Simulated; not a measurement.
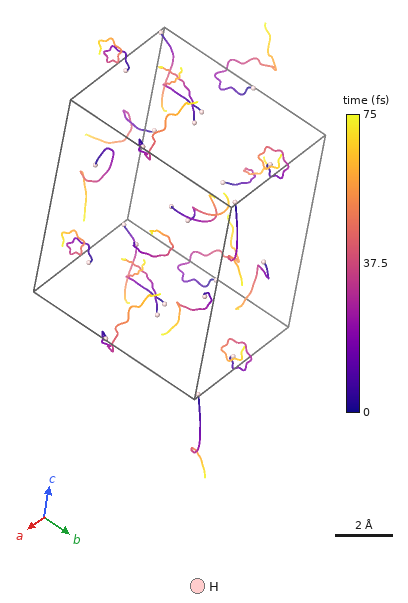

Molecular dynamics of a 16-atom cell of H (set up in Cmce), 75 fs long. Lines trace each atom's path, coloured by time; spheres stand at the starting positions. Seen from a free direction in the simulation cell.

Theory: DFT PBE, scalar-relativistic, plane waves, PAW. Set-up: plane-wave cutoff 420 eV; k-point mesh 2 × 2 × 2; Fermi-Dirac smearing 0.224 eV; volume 1.1 times that of the reference cell; Nosé-Hoover thermostat (NVT); set temperature 2600 K; time step 0.5 fs.

Q: How do the atoms move?

A: Root-mean-square distances from the starting positions over the second half, with the common drift of all atoms taken out: H 1.81 Å. The molecules turn and drift from their places. The mean temperature in the second half is 2053 K (standard deviation 195 K). The potential energy in the second half lies on average 86.6 meV per atom above the first frame. The mean pressure there is 1.9 GPa.

The run took of the order of 2.7 core-minutes on a shared host.
